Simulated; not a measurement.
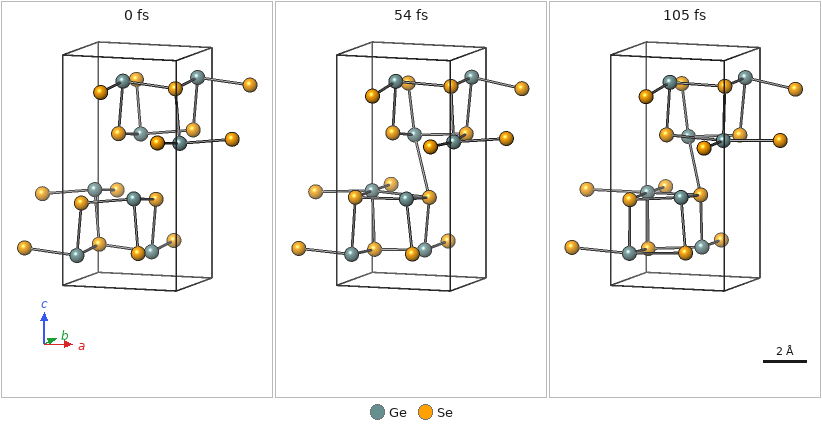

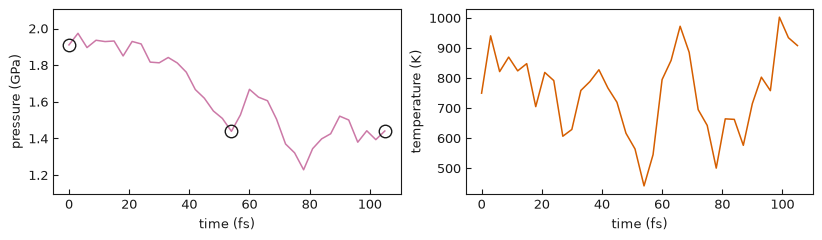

A Born-Oppenheimer molecular dynamics run of a 16-atom cell of GeSe (set up in Pnma), 105 fs long. Frames and the history of the run. Style: ball-and-stick. Shown: the simulation cell, slightly off an axis. Bonds to atoms that aren't drawn are left out.

Computed with DFT PBE+D3(BJ), scalar-relativistic, plane waves, PAW. Settings: plane-wave cutoff 420 eV; k-point mesh 2 × 2 × 1; Fermi-Dirac smearing 0.0689 eV; volume 1.02 times that of the reference cell; Langevin thermostat (NVT); set temperature 800 K; time step 3 fs; friction 0.05 per fs.

Input file:
```yaml
crystal:
  lattice:
    - [0.0, 3.8609014025, -4.4245094576]
    - [0.0, 3.8609014025, 4.4245094576]
    - [10.9047438127, 0.0, 0.0]
  atoms:
    - { symbol: Ge, position: [0.06935, 0.68065, 0.37899] }
    - { symbol: Ge, position: [0.56935, 0.18065, 0.37899] }
    - { symbol: Ge, position: [0.06935, 0.18065, 0.12101] }
    - { symbol: Ge, position: [0.56935, 0.68065, 0.12101] }
    - { symbol: Ge, position: [0.93065, 0.81935, 0.87899] }
    - { symbol: Ge, position: [0.43065, 0.31935, 0.87899] }
    - { symbol: Ge, position: [0.93065, 0.31935, 0.62101] }
    - { symbol: Ge, position: [0.43065, 0.81935, 0.62101] }
    - { symbol: Se, position: [0.1262, 0.6238, 0.1465] }
    - { symbol: Se, position: [0.6262, 0.1238, 0.1465] }
    - { symbol: Se, position: [0.6262, 0.6238, 0.3535] }
    - { symbol: Se, position: [0.1262, 0.1238, 0.3535] }
    - { symbol: Se, position: [0.3738, 0.3762, 0.6465] }
    - { symbol: Se, position: [0.8738, 0.8762, 0.6465] }
    - { symbol: Se, position: [0.8738, 0.3762, 0.8535] }
    - { symbol: Se, position: [0.3738, 0.8762, 0.8535] }
basis:
  ecutwfc: 420
kpoints:
  mp_grid: { grid: [2, 2, 1], shift: [0.5, 0.5, 0.0] }
hamiltonian:
  xc: pbe
  dispersion: d3bj
scf:
  occupations: { method: fermi_dirac, width: 0.0689 }
  lower_state_search: "off"
  convergence: { dr2_threshold: 1.0e-07 }
output:
  forces: true
  stress: true
md:
  timestep: 3.0
  n_steps: 35
  ensemble: nvt_langevin
  temperature: 800.0
  initial_velocities: maxwell_boltzmann
  seed: 79330
  friction: 0.05
```

Launched with:
```bash
dft run input.yaml --threads 4 --pin off --max-ram 5120MiB --backend cpu --events-out ev --progress --plain --runs-dir out
```

Q: What happens in this trajectory?

A: Over the second half the temperature averages 743 K (spread ±161 K). The potential energy in the second half lies on average 39.8 meV per atom above the first frame. The mean pressure there is 1.5 GPa. Root-mean-square distances from the starting positions over the second half, with the common drift of all atoms taken out: Se 0.20 Å, Ge 0.18 Å. The run lasts only 105 fs, too short to tell vibration from diffusion.

The run took 3.3 min on 4 threads of Arm Neoverse N1 (shared host), peak memory 0.94 GiB.
